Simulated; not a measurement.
System: HfTiO4.

Input file:

```
crystal:
  lattice:
    - [4.7618400889, 0.0, -3.1007813262]
    - [-4.7618400889, 0.0, -3.1007813262]
    - [0.0, 4.7618400889, 3.1007813262]
  atoms:
    - { symbol: Ti, position: [0.0, 0.5, 0.5] }
    - { symbol: Ti, position: [0.5, 0.0, 0.5] }
    - { symbol: Hf, position: [0.75, 0.75, 0.0] }
    - { symbol: Hf, position: [0.25, 0.25, 0.0] }
    - { symbol: O, position: [0.9448285464, 0.25, 0.6948285464] }
    - { symbol: O, position: [0.4448285464, 0.75, 0.6948285464] }
    - { symbol: O, position: [0.0, 0.1948285464, 0.1948285464] }
    - { symbol: O, position: [0.5, 0.6948285464, 0.1948285464] }
    - { symbol: O, position: [0.0, 0.8051714536, 0.8051714536] }
    - { symbol: O, position: [0.5, 0.3051714536, 0.8051714536] }
    - { symbol: O, position: [0.5551714536, 0.25, 0.3051714536] }
    - { symbol: O, position: [0.0551714536, 0.75, 0.3051714536] }
basis:
  ecutwfc: 420
kpoints:
  mp_grid: { grid: [6, 6, 6] }
hamiltonian:
  xc: pbe
scf:
  occupations: { method: gaussian, width: 0.02 }
output:
  forces: true
  stress: true
  eigenvalues: true
  write_density: true
  write_potential: true
  elf: true
  volumetric_format: npy
relax:
  adjacent_minimum: "off"
  f_tol: 0.015
  max_steps: 60
  cell: { stress_tol: 0.15 }
```

Launched as:

```sh
dft run input.yaml --threads 2 --pin off --max-ram 5120MiB --backend cpu --events-out ev --progress --plain --runs-dir out
```

The fields are those of the run's last geometry, not of the input's.

Space group Cmmm; a cell that goes back to a database of computed crystals (as listed there, or changed since), not necessarily the ambient phase; computed without spin polarisation.

The calculation used an electronic-structure code, DFT PBE, scalar-relativistic, plane waves, PAW.

Predict the valence pseudo-density and electron localisation function between the atoms.

Answer. Ti–O (1.98 Å): the density is about 0.67 e/Å³ at the midpoint; the ELF peaks at about 0.85 in the valence shell of O, 0.6 Å from its nucleus, and is about 0.20 at the midpoint (no shared electron pair shows on this line).
Hf–O (2.08 Å): ρ is about 0.79 e/Å³ halfway; the ELF peaks at about 0.80 in the valence shell of O, 0.6 Å from its nucleus, and drops to about 0.20 between the two atoms: no shared electron pair shows on this line.
Hf–Hf (3.12 Å): ρ at the midpoint is about 0.21 e/Å³; the ELF is about 0.10 at the midpoint; no localised pair shows between them.

Does the calculation make it a metal, or give it a gap?

Answer. It is gapped, with a Kohn–Sham gap of 2.1 eV at the computed k-points, an upper bound to the gap of this method.

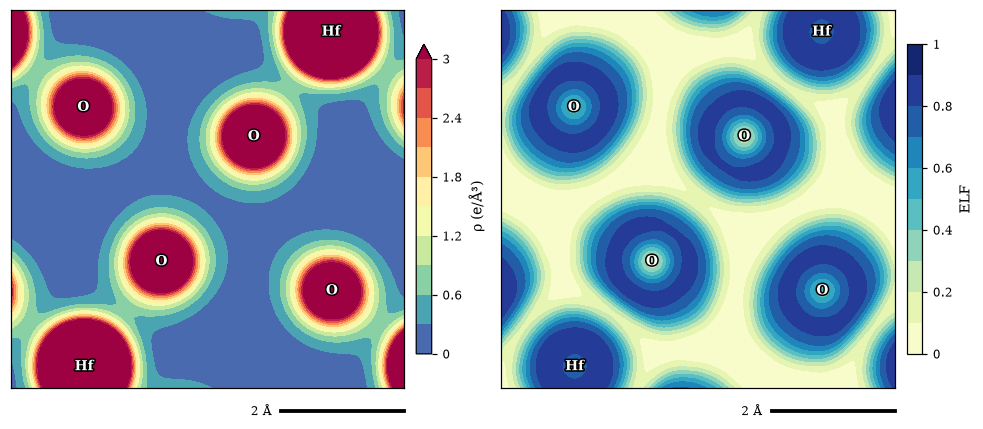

Computed valence pseudo-density and electron localisation function on the (010) plane of the calculation cell, in this order. 

Core electrons are frozen (PAW), and the valence fields are smoothed inside the atomic spheres.

Timing: the PBE cell relaxation behind this (12 atoms in its input) took 2.5 min on 2 threads of Arm Neoverse V1, with a peak memory of 0.72 GiB. The host was shared, and the program was a development build.
